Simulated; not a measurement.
# ScGa$_{26}$P$_{27}$ (cell with a defect): what the fields show

Input

```
crystal:
  lattice:
    - [-8.2576754654, -8.2576754654, 0.0]
    - [-8.2576754654, 0.0, -8.2576754654]
    - [0.0, -8.2576754654, -8.2576754654]
  atoms:
    - { symbol: Sc, position: [0.6666666667, 0.6666666667, 0.3333333333] }
    - { symbol: Ga, position: [0.3333333333, 0.6666666667, 0.3333333333] }
    - { symbol: Ga, position: [1.0, 0.6666666667, 0.3333333333] }
    - { symbol: Ga, position: [0.6666666667, 0.3333333333, 0.3333333333] }
    - { symbol: Ga, position: [0.3333333333, 0.3333333333, 0.3333333333] }
    - { symbol: Ga, position: [1.0, 0.3333333333, 0.3333333333] }
    - { symbol: Ga, position: [0.6666666667, 1.0, 0.3333333333] }
    - { symbol: Ga, position: [0.3333333333, 1.0, 0.3333333333] }
    - { symbol: Ga, position: [1.0, 1.0, 0.3333333333] }
    - { symbol: Ga, position: [0.6666666667, 0.6666666667, 0.0] }
    - { symbol: Ga, position: [0.3333333333, 0.6666666667, 0.0] }
    - { symbol: Ga, position: [1.0, 0.6666666667, 0.0] }
    - { symbol: Ga, position: [0.6666666667, 0.3333333333, 0.0] }
    - { symbol: Ga, position: [0.3333333333, 0.3333333333, 0.0] }
    - { symbol: Ga, position: [1.0, 0.3333333333, 0.0] }
    - { symbol: Ga, position: [0.6666666667, 1.0, 0.0] }
    - { symbol: Ga, position: [0.3333333333, 1.0, 0.0] }
    - { symbol: Ga, position: [1.0, 1.0, 0.0] }
    - { symbol: Ga, position: [0.6666666667, 0.6666666667, 0.6666666667] }
    - { symbol: Ga, position: [0.3333333333, 0.6666666667, 0.6666666667] }
    - { symbol: Ga, position: [1.0, 0.6666666667, 0.6666666667] }
    - { symbol: Ga, position: [0.6666666667, 0.3333333333, 0.6666666667] }
    - { symbol: Ga, position: [0.3333333333, 0.3333333333, 0.6666666667] }
    - { symbol: Ga, position: [1.0, 0.3333333333, 0.6666666667] }
    - { symbol: Ga, position: [0.6666666667, 1.0, 0.6666666667] }
    - { symbol: Ga, position: [0.3333333333, 1.0, 0.6666666667] }
    - { symbol: Ga, position: [1.0, 1.0, 0.6666666667] }
    - { symbol: P, position: [0.5833333333, 0.5833333333, 0.5833333333] }
    - { symbol: P, position: [0.25, 0.5833333333, 0.5833333333] }
    - { symbol: P, position: [0.9166666667, 0.5833333333, 0.5833333333] }
    - { symbol: P, position: [0.5833333333, 0.25, 0.5833333333] }
    - { symbol: P, position: [0.25, 0.25, 0.5833333333] }
    - { symbol: P, position: [0.9166666667, 0.25, 0.5833333333] }
    - { symbol: P, position: [0.5833333333, 0.9166666667, 0.5833333333] }
    - { symbol: P, position: [0.25, 0.9166666667, 0.5833333333] }
    - { symbol: P, position: [0.9166666667, 0.9166666667, 0.5833333333] }
    - { symbol: P, position: [0.5833333333, 0.5833333333, 0.25] }
    - { symbol: P, position: [0.25, 0.5833333333, 0.25] }
    - { symbol: P, position: [0.9166666667, 0.5833333333, 0.25] }
    - { symbol: P, position: [0.5833333333, 0.25, 0.25] }
    - { symbol: P, position: [0.25, 0.25, 0.25] }
    - { symbol: P, position: [0.9166666667, 0.25, 0.25] }
    - { symbol: P, position: [0.5833333333, 0.9166666667, 0.25] }
    - { symbol: P, position: [0.25, 0.9166666667, 0.25] }
    - { symbol: P, position: [0.9166666667, 0.9166666667, 0.25] }
    - { symbol: P, position: [0.5833333333, 0.5833333333, 0.9166666667] }
    - { symbol: P, position: [0.25, 0.5833333333, 0.9166666667] }
    - { symbol: P, position: [0.9166666667, 0.5833333333, 0.9166666667] }
    - { symbol: P, position: [0.5833333333, 0.25, 0.9166666667] }
    - { symbol: P, position: [0.25, 0.25, 0.9166666667] }
    - { symbol: P, position: [0.9166666667, 0.25, 0.9166666667] }
    - { symbol: P, position: [0.5833333333, 0.9166666667, 0.9166666667] }
    - { symbol: P, position: [0.25, 0.9166666667, 0.9166666667] }
    - { symbol: P, position: [0.9166666667, 0.9166666667, 0.9166666667] }
  host:
    lattice:
      - [0.0, 2.7525584885, 2.7525584885]
      - [2.7525584885, 0.0, 2.7525584885]
      - [2.7525584885, 2.7525584885, 0.0]
    atoms:
      - { symbol: Ga, position: [0.0, 0.0, 0.0] }
      - { symbol: P, position: [0.25, 0.25, 0.25] }
basis:
  ecutwfc: 420
  xc_grid: 2
kpoints:
  mp_grid: { grid: [2, 2, 2], shift: [0.0, 0.0, 0.0] }
hamiltonian:
  xc: pbe
scf:
  occupations: { method: gaussian, width: 0.02 }
output:
  forces: true
  stress: false
  eigenvalues: true
  charged_corrections: { defect_position: [0.66666667, 0.66666667, 0.33333333] }
  write_density: true
  write_potential: true
  elf: true
  volumetric_format: npy
relax:
  adjacent_minimum: "off"
  f_tol: 0.03
  max_steps: 40
```

Run with:

```sh
dft run input.yaml --threads 8 --pin off --max-ram 16384MiB --backend cpu --events-out ev --progress --plain --runs-dir out
```

The fields are those of the run's last geometry, not of the input's.

Level of theory: DFT PBE, scalar-relativistic, plane waves, PAW.

Core electrons are frozen (PAW), and the valence fields are smoothed inside the atomic spheres.

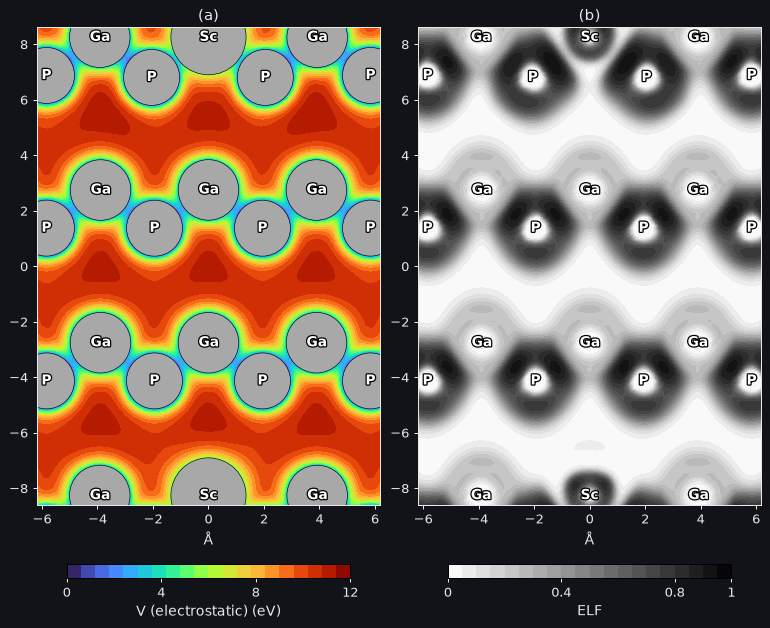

Figure 1. (a) electrostatic potential (local pseudopotential plus Hartree) felt by an electron; (b) electron localisation function on the (101̄) plane of the calculation cell. Grey discs cover the atomic cores in the potential map.

Question: What do the fields say about this system?

Answer: Atoms in the plane: Sc, Ga and P. Ga–P (2.36 Å): the ELF peaks at about 0.90 in the valence shell of P, 0.9 Å from its nucleus, and is about 0.75 at the midpoint. Sc–P (2.51 Å): the ELF peaks at about 0.95 in the valence shell of P, 0.9 Å from its nucleus, and is about 0.65 at the midpoint. The features right at Sc and Ga lie inside the PAW spheres, where the map follows smoothed inner orbitals and isn't to be read closely. Outside the cores the potential energy rises away from the atoms and is highest about 2.1 Å from the nearest atoms; its zero is arbitrary.

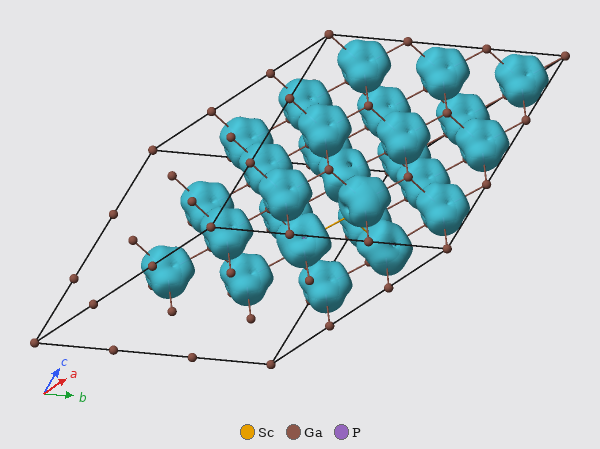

Figure 2. Isosurface of the ELF at 0.7 (cyan), seen at an oblique angle. Core shells and regions of very low density are left out. Sticks mark near contacts.

Question: What do the ELF domains correspond to?

Answer: The surface consists of 27 regions on P in which the atom's valence shell and bonds are merged, counted in one cell of 54 atoms. Any copies at cell faces, edges or corners count once.

Question: Does the calculation make it a metal, or give it a gap?

Answer: It is gapped, with a Kohn–Sham gap of 1.5 eV at the computed k-points (the band edges may lie off the mesh, which would make the gap smaller).

Time and hardware: the PBE relaxation behind this (54 atoms in its input) took 68 s on 8 threads of Arm Neoverse V1, with a peak memory of 4.9 GiB. The machine was shared, and the program was a development build.
